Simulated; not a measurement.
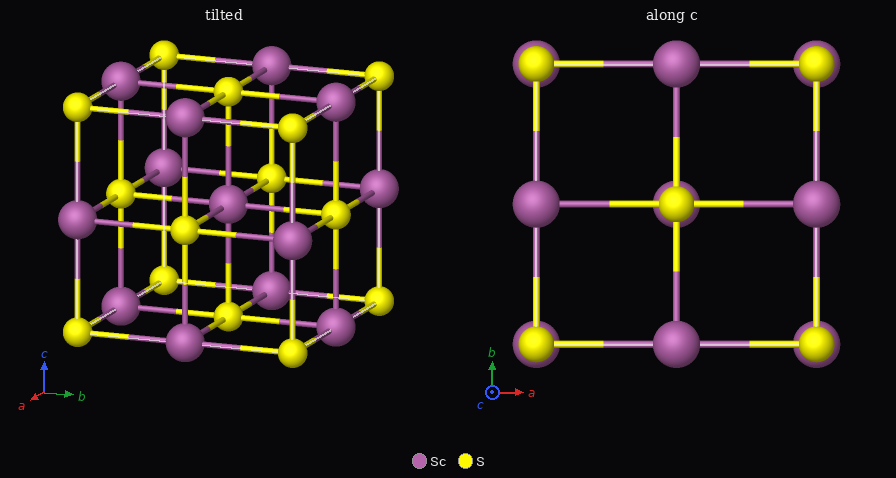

The crystal in a ball-and-stick representation, seen slightly off an axis and along the c axis. Thin lines show the conventional unit cell, with boundary atoms drawn in all their periodic places.

Cell constants: a = 5.11 Å, b = 5.11 Å, c = 5.11 Å, α = 90.00°, β = 90.00°, γ = 90.00°.

Connected in the drawing: S–Sc up to 3.22 Å (cut-off distances).

> Determine the stoichiometry.

ScS. The cell holds 4 Sc, 4 S, counting shared atoms by their share.

> To which lattice type does it belong?

Face-centred cubic.

> Identify the space group.

Fm-3m (No. 225), with Sc on 4b and S on 4a.

> What lies around Sc?

Each Sc has six S in an octahedral arrangement at about 2.6 Å.

It derives from a structure listed in the Materials Project. The cell was then strained or its atoms displaced on purpose. It was the input of a calculation with the program.

At this level of theory the cell isn't at rest (compressed, at 7 GPa), so its distances can differ from those at equilibrium, the more so the softer the solid.

Cost: the run behind this (2 atoms in its input) took 2 s (wall time) on one thread (processor not recorded). The program was a development build.
